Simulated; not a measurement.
Structure data:

```
Hf O
1.0
     4.78890    0.00000    0.00000
     0.00000    4.78890    0.00000
     0.00000    0.00000    3.18582
Hf O
2 4
Direct
  0.50000 0.50000 0.50000
  0.00000 0.00000 0.00000
  0.69511 0.30489 0.00000
  0.80489 0.80489 0.50000
  0.19511 0.19511 0.50000
  0.30489 0.69511 0.00000
```

Give a crystallographic description of this input.

It has the composition HfO₂. The atoms follow space group P4_2/mnm (No. 136); the Bravais lattice is primitive tetragonal. Structure type: rutile. It has 6 atoms to the cell (2 Hf, 4 O). With all contacts inside bonding distance counted, the coordination numbers are Hf 8 and O 3. Some metal-metal contacts may not be counted.

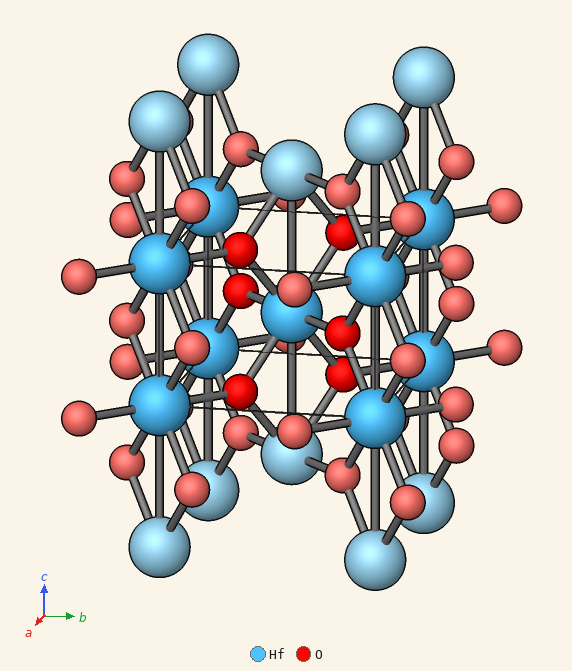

Shown here is a ball-and-stick view of the crystal, taken slightly off an axis. The lines enclose the conventional unit cell; boundary atoms appear with their images. Bonded atoms from the next cells complete the picture, in fainter colours. Colours: hafnium blue, oxygen red.

Provenance: a structure listed in the Materials Project. Earlier steps of the study, as a rule a relaxation of our own, may have changed the cell and positions, so they can lie some per cent off the listed ones. It was the input of a calculation with the program.

Cost: the LDA single point behind this (12 atoms in its input) took 16 s on 2 threads of Arm Neoverse V1, with a peak memory of 0.57 GiB. The command was `dft run input.yaml --threads 2 --pin off --max-ram 5120MiB --backend cpu --events-out ev --progress --plain --runs-dir out`. The host was shared, so the time is rough. The program was a development build.
